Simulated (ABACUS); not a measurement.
**Band-structure run, with input and output: Ir**

Ir (Fm-3m, 1 atom in the cell), computed with Kohn-Sham DFT of a periodic cell, revPBE, unnamed-code NC PBE, no spin polarisation (ABACUS 3.10.1).

The structure derives from an entry of the Crystallography Open Database. It belongs to a series of runs on one base structure; here: bands on the converged density.

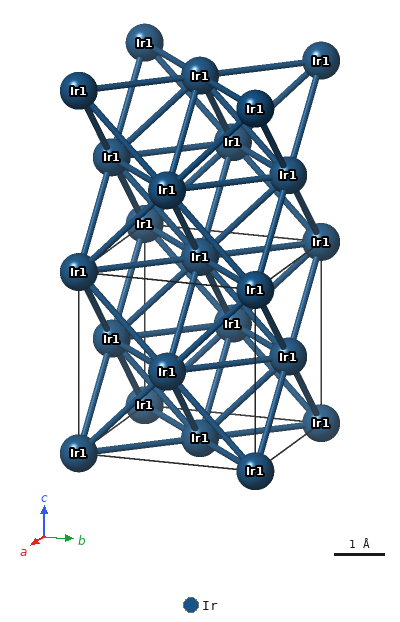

*The input geometry (ball-and-stick view of the cell 4 times as large as that of the calculation, set on its symmetry axes, repeated 1 × 1 × 2, seen slightly off an axis; atoms are numbered from 1 in the order of the input).*

## Key numbers

```tsv
quantity	value
outcome	converged
space group (tolerance 0.01 Å)	Fm-3m (225)
electrons treated	17
Fermi energy of the self-consistent step	26.273 eV
hardware	4 threads of Intel Xeon (Sapphire Rapids), 16 GiB of memory available, shared host
wall time	2.4 s (CPU time 9.3 s)
peak memory	0.36 GiB
```

Spin–orbit coupling is left out, which matters for Ir.

## Input file
```
INPUT_PARAMETERS
suffix              Ir
calculation         nscf
basis_type          pw
pseudo_dir          ./
symmetry            -1
dft_functional      revpbe
ecutwfc             68.0
pseudo_rcut         10
nspin               1
nbands              19
ks_solver           dav
smearing_method     fd
smearing_sigma      0.00367493
scf_thr             1e-08
scf_nmax            100
mixing_type         broyden
mixing_beta         0.7
init_chg            file
pw_diag_thr         1e-07
out_band            1
kpar                4
```

## File STRU
```
ATOMIC_SPECIES
Ir 192.2170 Ir.upf

LATTICE_CONSTANT
1.8897261246

LATTICE_VECTORS
0.0000000000 1.9156000000 1.9156000000
1.9156000000 0.0000000000 1.9156000000
1.9156000000 1.9156000000 0.0000000000

ATOMIC_POSITIONS
Direct

Ir
0.0
1
0.0000000000 0.0000000000 0.0000000000 1 1 1
```

## File KPT
```
K_POINTS
12
Line
0.00000000 0.00000000 0.00000000 10 // G
0.50000000 0.00000000 0.50000000 10 // X
0.50000000 0.25000000 0.75000000 10 // W
0.37500000 0.37500000 0.75000000 10 // K
0.00000000 0.00000000 0.00000000 10 // G
0.50000000 0.50000000 0.50000000 10 // L
0.62500000 0.25000000 0.62500000 10 // U
0.50000000 0.25000000 0.75000000 10 // W
0.50000000 0.50000000 0.50000000 10 // L
0.37500000 0.37500000 0.75000000 1 // K
0.62500000 0.25000000 0.62500000 10 // U
0.50000000 0.00000000 0.50000000 1 // X
```

Run as:
```bash
OMP_NUM_THREADS=1 mpirun -np 4 abacus > log
```

## Output
```
ABACUS v3.10.1

               Atomic-orbital Based Ab-initio Computation at UStc

 ------------------------------------------------------------------------------------

 READING GENERAL INFORMATION
                           global_out_dir = OUT.Ir/
                           global_in_card = INPUT
                               pseudo_dir = ./
                              orbital_dir =
                                    DSIZE = 4
                                    GSIZE = 1

 READING UNITCELL INFORMATION
                                    ntype = 1
                  lattice constant (Bohr) = 1.88973
              lattice constant (Angstrom) = 1

 READING ATOM TYPE 1
                               atom label = Ir
                      L=0, number of zeta = 1
                      L=1, number of zeta = 1
                      L=2, number of zeta = 1
             number of atom for this type = 1

                        TOTAL ATOM NUMBER = 1
DIRECT COORDINATES
    atom                   x                   y                   z     mag                  vx                  vy                  vz
taud_Ir1            0.0000000000        0.0000000000        0.0000000000  0.0000        0.0000000000        0.0000000000        0.0000000000

                          Volume (Bohr^3) = 94.8727
                             Volume (A^3) = 14.0587

 Lattice vectors: (Cartesian coordinate: in unit of a_0)
                   +0             +1.9156             +1.9156
              +1.9156                  +0             +1.9156
              +1.9156             +1.9156                  +0
 Reciprocal vectors: (Cartesian coordinate: in unit of 2 pi/a_0)
            -0.261015           +0.261015           +0.261015
            +0.261015           -0.261015           +0.261015
            +0.261015           +0.261015           -0.261015
 The esolver type has been set to : ksdft_pw

                PAO radial cut off (Bohr) = 10

 Read in pseudopotential file is Ir.upf
                     pseudopotential type = NC
          exchange-correlation functional = PBE
                 nonlocal core correction = 1
                        valence electrons = 17
                                     lmax = 3
                           number of zeta = 4
                     number of projectors = 8
                           L of projector = 0
                           L of projector = 0
                           L of projector = 1
                           L of projector = 1
                           L of projector = 2
                           L of projector = 2
                           L of projector = 3
                           L of projector = 3
 XC functional updated to : revpbe
          exchange-correlation functional = REVPBE
     initial pseudo atomic orbital number = 10

 SETUP THE ELECTRONS NUMBER
            electron number of element Ir = 17
      total electron number of element Ir = 17
            AUTOSET number of electrons:  = 17
                           occupied bands = 9
                                   NBANDS = 19
                                   NLOCAL = 9

%%%%%%%%%%%%%%%%%%%%%%%%%%%%%%%%%%%%%%%%%%%%%%%%%%%%%%%%%%%%%%%%%%%%%%%%%%%%%%%%%%%%%%%%%%%%%%%%%%%%%%%%%%
 Warning: the number of valence electrons in pseudopotential > 9 for Ir: [Xe] 4f14 5d7 6s2
 Pseudopotentials with additional electrons can yield (more) accurate outcomes, but may be less efficient.
 If you're confident that your chosen pseudopotential is appropriate, you can safely ignore this warning.
%%%%%%%%%%%%%%%%%%%%%%%%%%%%%%%%%%%%%%%%%%%%%%%%%%%%%%%%%%%%%%%%%%%%%%%%%%%%%%%%%%%%%%%%%%%%%%%%%%%%%%%%%%

 SETUP THE PLANE WAVE BASIS
 energy cutoff for charge/potential (unit:Ry) = 272
            fft grid for charge/potential = [ 27, 27, 27 ]
                        fft grid division = [ 1, 1, 1 ]
        big fft grid for charge/potential = [ 27, 27, 27 ]
                                     nbxx = 19683
                                     nrxx = 19683

 SETUP PLANE WAVES FOR CHARGE/POTENTIAL
                    number of plane waves = 7239
                         number of sticks = 499

 PARALLEL PW FOR CHARGE/POTENTIAL
     PROC   COLUMNS(POT)             PW
        1            499           7239
 --------------- sum -------------------
        1            499           7239
                            number of |g| = 123
                                  max |g| = 24.5263
                                  min |g| = 0

----------- Double Check Mixing Parameters Begin ------------
mixing_type: broyden
mixing_beta: 0.7
mixing_gg0: 1
mixing_gg0_min: 0.1
mixing_ndim: 8
----------- Double Check Mixing Parameters End ------------

 SETUP K-POINTS
                                    nspin = 1
                                   nkstot = 102
K-POINTS DIRECT COORDINATES
 KPOINTS    DIRECT_X    DIRECT_Y    DIRECT_Z  WEIGHT
       1  0.00000000  0.00000000  0.00000000  1.0000
       2  0.05000000  0.00000000  0.05000000  1.0000
       3  0.10000000  0.00000000  0.10000000  1.0000
       4  0.15000000  0.00000000  0.15000000  1.0000
       5  0.20000000  0.00000000  0.20000000  1.0000
       6  0.25000000  0.00000000  0.25000000  1.0000
       7  0.30000000  0.00000000  0.30000000  1.0000
       8  0.35000000  0.00000000  0.35000000  1.0000
       9  0.40000000  0.00000000  0.40000000  1.0000
      10  0.45000000  0.00000000  0.45000000  1.0000
      11  0.50000000  0.00000000  0.50000000  1.0000
      12  0.50000000  0.02500000  0.52500000  1.0000
      13  0.50000000  0.05000000  0.55000000  1.0000
      14  0.50000000  0.07500000  0.57500000  1.0000
      15  0.50000000  0.10000000  0.60000000  1.0000
      16  0.50000000  0.12500000  0.62500000  1.0000
      17  0.50000000  0.15000000  0.65000000  1.0000
      18  0.50000000  0.17500000  0.67500000  1.0000
      19  0.50000000  0.20000000  0.70000000  1.0000
      20  0.50000000  0.22500000  0.72500000  1.0000
      21  0.50000000  0.25000000  0.75000000  1.0000
      22  0.48750000  0.26250000  0.75000000  1.0000
      23  0.47500000  0.27500000  0.75000000  1.0000
      24  0.46250000  0.28750000  0.75000000  1.0000
      25  0.45000000  0.30000000  0.75000000  1.0000
      26  0.43750000  0.31250000  0.75000000  1.0000
      27  0.42500000  0.32500000  0.75000000  1.0000
      28  0.41250000  0.33750000  0.75000000  1.0000
      29  0.40000000  0.35000000  0.75000000  1.0000
      30  0.38750000  0.36250000  0.75000000  1.0000
[... 72 further k points ...]

           k-point number in this process = 26
       minimum distributed K point number = 25

[... K-POINTS CARTESIAN COORDINATES: 26 rows ...]

[... K-POINTS DIRECT COORDINATES: 26 rows ...]

 SETUP PLANE WAVES FOR WAVE FUNCTIONS
     energy cutoff for wavefunc (unit:Ry) = 68
              fft grid for wave functions = [ 27, 27, 27 ]
                    number of plane waves = 1243
                         number of sticks = 151

 PARALLEL PW FOR WAVE FUNCTIONS
     PROC   COLUMNS(POT)             PW
        1            151           1243
 --------------- sum -------------------
        1            151           1243

 SETUP NONLOCAL PSEUDOPOTENTIALS IN PLANE WAVE BASIS
 Ir non-local projectors:
 projector 1 L=0
 projector 2 L=0
 projector 3 L=1
 projector 4 L=1
 projector 5 L=2
 projector 6 L=2
 projector 7 L=3
 projector 8 L=3
      TOTAL NUMBER OF NONLOCAL PROJECTORS = 32

 Init Non-Local PseudoPotential table :
 Init Non-Local-Pseudopotential done.

                                     npwx = 934

 Make real space PAO into reciprocal space.
       max mesh points in Pseudopotential = 1001
     dq(describe PAO in reciprocal space) = 0.01
                                    max q = 994

 number of pseudo atomic orbitals for Ir is 4
WARNING: norm of atomic wavefunction # 4 of atomic type Ir is 0.999964, renormalized

 -------------------------------------------
 NONSELF-CONSISTENT
 -------------------------------------------
                                 init_chg = file
 try to read charge from file
 Read in the charge density: OUT.Ir//Ir-CHARGE-DENSITY.restart

 PW ALGORITHM --------------- ION=   1  ELEC=   1--------------------------------
 k(1/102) Iter steps (avg)=14 threshold=1e-07
 k(2/102) Iter steps (avg)=17 threshold=1e-07
 k(3/102) Iter steps (avg)=12 threshold=1e-07
 k(4/102) Iter steps (avg)=14 threshold=1e-07
 k(5/102) Iter steps (avg)=15 threshold=1e-07
 k(6/102) Iter steps (avg)=14 threshold=1e-07
 k(7/102) Iter steps (avg)=15 threshold=1e-07
 k(8/102) Iter steps (avg)=15 threshold=1e-07
 k(9/102) Iter steps (avg)=19 threshold=1e-07
 k(10/102) Iter steps (avg)=14 threshold=1e-07
 k(11/102) Iter steps (avg)=18 threshold=1e-07
 k(12/102) Iter steps (avg)=19 threshold=1e-07
 k(13/102) Iter steps (avg)=19 threshold=1e-07
 k(14/102) Iter steps (avg)=20 threshold=1e-07
 k(15/102) Iter steps (avg)=21 threshold=1e-07
 k(16/102) Iter steps (avg)=22 threshold=1e-07
 k(17/102) Iter steps (avg)=21 threshold=1e-07
 k(18/102) Iter steps (avg)=20 threshold=1e-07
 k(19/102) Iter steps (avg)=20 threshold=1e-07
 k(20/102) Iter steps (avg)=15 threshold=1e-07
 k(21/102) Iter steps (avg)=15 threshold=1e-07
 k(22/102) Iter steps (avg)=17 threshold=1e-07
 k(23/102) Iter steps (avg)=13 threshold=1e-07
 k(24/102) Iter steps (avg)=17 threshold=1e-07
 k(25/102) Iter steps (avg)=18 threshold=1e-07
 k(26/102) Iter steps (avg)=16 threshold=1e-07
[... levels at 26 k points of this process ...]

 Density error is 0.00000000000
                          Error Threshold = 1.00000000000e-07
----------------------------------------------------------
     Energy           Rydberg                 eV
----------------------------------------------------------
 E_KohnSham     -263.9705654327      -3591.5037941669
 E_KS(sigma->0) -263.9699057478      -3591.4948186926
 E_Harris       -263.9705654327      -3591.5037941669
 E_band         -5.5379115067        -75.3471515109
 E_one_elec     -31.3114909819       -426.0146902291
 E_Hartree      28.9354500933        393.6869954641
 E_xc           -78.5766287309       -1069.0898803710
 E_Ewald        -183.0165764434      -2490.0682680822
 E_entropy(-TS) -0.0013193699        -0.0179509486
 E_descf        0.0000000000         0.0000000000
 E_exx          0.0000000000         0.0000000000
 E_Fermi        1.9736719352         26.8531843013
----------------------------------------------------------

 charge density convergence is achieved
 final etot is -3591.5037942 eV
 EFERMI = 26.853184301 eV

 STATE ENERGY(eV) AND OCCUPATIONS    NSPIN == 1
 1/26 kpoint (Cartesian) = 0.0000 0.0000 0.0000 (893 pws)
       1       -66.7541      0.0196078
       2       -23.1626      0.0196078
       3       -23.1626      0.0196078
       4       -23.1626      0.0196078
       5        15.0198      0.0196078
       6        22.2748      0.0196078
       7        22.2748      0.0196078
       8        22.2748      0.0196078
       9        24.9972      0.0196078
      10        24.9972      0.0196078
      11        39.7573        0.00000
      12        45.3313        0.00000
      13        45.3313        0.00000
      14        45.3313        0.00000
      15        50.8605        0.00000
      16        60.1181        0.00000
      17        60.1181        0.00000
      18        60.1181        0.00000
      19        63.4633        0.00000

 2/26 kpoint (Cartesian) = 0.0000 0.026101 0.0000 (901 pws)
       1       -66.7519      0.0196078
       2       -23.1827      0.0196078
       3       -23.1700      0.0196078
       4       -23.1700      0.0196078
       5        15.1706      0.0196078
       6        22.1571      0.0196078
       7        22.3592      0.0196078
       8        22.3592      0.0196078
       9        24.8620      0.0196078
      10        25.0415      0.0196078
      11        40.0222        0.00000
      12        44.9347        0.00000
      13        45.4125        0.00000
      14        45.4125        0.00000
      15        51.7676        0.00000
      16        58.6008        0.00000
      17        58.6008        0.00000
      18        60.1703        0.00000
      19        62.0247        0.00000

 3/26 kpoint (Cartesian) = 0.0000 0.052203 0.0000 (901 pws)
       1       -66.7455      0.0196078
       2       -23.2405      0.0196078
       3       -23.1916      0.0196078
       4       -23.1916      0.0196078
       5        15.6119      0.0196078
       6        21.8301      0.0196078
       7        22.6108      0.0196078
       8        22.6108      0.0196078
       9        24.4850      0.0196078
      10        25.1717      0.0196078
      11        40.7861        0.00000
      12        44.2568        0.00000
      13        45.6051        0.00000
      14        45.6051        0.00000
      15        53.9440        0.00000
      16        56.2476        0.00000
      17        56.2476        0.00000
      18        59.1155        0.00000
      19        60.3265        0.00000

 4/26 kpoint (Cartesian) = 0.0000 0.078304 0.0000 (897 pws)
       1       -66.7355      0.0196078
       2       -23.3294      0.0196078
       3       -23.2252      0.0196078
       4       -23.2252      0.0196078
       5        16.3056      0.0196078
       6        21.3584      0.0196078
       7        23.0247      0.0196078
       8        23.0247      0.0196078
       9        23.9524      0.0196078
      10        25.3792      0.0196078
      11        41.9690        0.00000
      12        43.7948        0.00000
      13        45.7123        0.00000
      14        45.7123        0.00000
      15        54.2068        0.00000
      16        54.2068        0.00000
      17        55.7643        0.00000
      18        56.8775        0.00000
      19        60.5858        0.00000

 5/26 kpoint (Cartesian) = 0.0000 0.10441 0.0000 (889 pws)
       1       -66.7228      0.0196078
       2       -23.4392      0.0196078
       3       -23.2673      0.0196078
       4       -23.2673      0.0196078
       5        17.1662      0.0196078
       6        20.8168      0.0196078
       7        23.4153      0.0196078
       8        23.5916      0.0196078
       9        23.5916      0.0196078
      10        25.6498      0.0196078
      11        43.4673        0.00000
      12        43.6596        0.00000
      13        45.3254        0.00000
      14        45.3254        0.00000
      15        52.4983        0.00000
      16        53.0558        0.00000
      17        53.0558        0.00000
      18        60.0922        0.00000
      19        60.9482        0.00000

 6/26 kpoint (Cartesian) = 0.0000 0.13051 0.0000 (902 pws)
       1       -66.7089      0.0196078
       2       -23.5583      0.0196078
       3       -23.3137      0.0196078
       4       -23.3137      0.0196078
       5        18.0109      0.0196078
       6        20.2711      0.0196078
       7        23.1202      0.0196078
       8        24.2949      0.0196078
       9        24.2949      0.0196078
      10        25.9625      0.0196078
      11        43.7655        0.00000
      12        44.1529        0.00000
      13        44.1529        0.00000
      14        45.1668        0.00000
      15        49.3492        0.00000
      16        53.1543        0.00000
      17        53.1543        0.00000
      18        59.4409        0.00000
      19        61.4168        0.00000

[... levels at 20 further k points ...]

 --------------------------------------------
 !FINAL_ETOT_IS -3591.503794166851 eV
 --------------------------------------------

 Output bands in file: OUT.Ir/BANDS_1.dat
```

## Standard output
```
ABACUS v3.10.1

               Atomic-orbital Based Ab-initio Computation at UStc

 dft_functional readin is: revpbe
 dft_functional in pseudopot file is: PBE
 Please make sure this is what you need

%%%%%%%%%%%%%%%%%%%%%%%%%%%%%%%%%%%%%%%%%%%%%%%%%%%%%%%%%%%%%%%%%%%%%%%%%%%%%%%%%%%%%%%%%%%%%%%%%%%%%%%%%
 Warning: the number of valence electrons in pseudopotential > 9 for Ir: [Xe] 4f14 5d7 6s2
 Pseudopotentials with additional electrons can yield (more) accurate outcomes, but may be less efficient.
 If you're confident that your chosen pseudopotential is appropriate, you can safely ignore this warning.
%%%%%%%%%%%%%%%%%%%%%%%%%%%%%%%%%%%%%%%%%%%%%%%%%%%%%%%%%%%%%%%%%%%%%%%%%%%%%%%%%%%%%%%%%%%%%%%%%%%%%%%%%

 UNIFORM GRID DIM        : 27 * 27 * 27
 UNIFORM GRID DIM(BIG)   : 27 * 27 * 27
 ---------------------------------------------------------
 ---------------------------------------------------------
 SPIN    KPOINTS         PROCESSORS  THREADS
 1       102             4           4
 ---------------------------------------------------------
 Use plane wave basis
 ---------------------------------------------------------
 ELEMENT NATOM       XC
 Ir      1
 ---------------------------------------------------------
 Initial plane wave basis and FFT box
 ---------------------------------------------------------
 -------------------------------------------
 NONSELF-CONSISTENT :
 -------------------------------------------
 START CHARGE      : file
 ITER       ETOT/eV          EDIFF/eV         DRHO     TIME/s
 DA1     -3.59150379e+03   0.00000000e+00   0.0000e+00   2.05
```
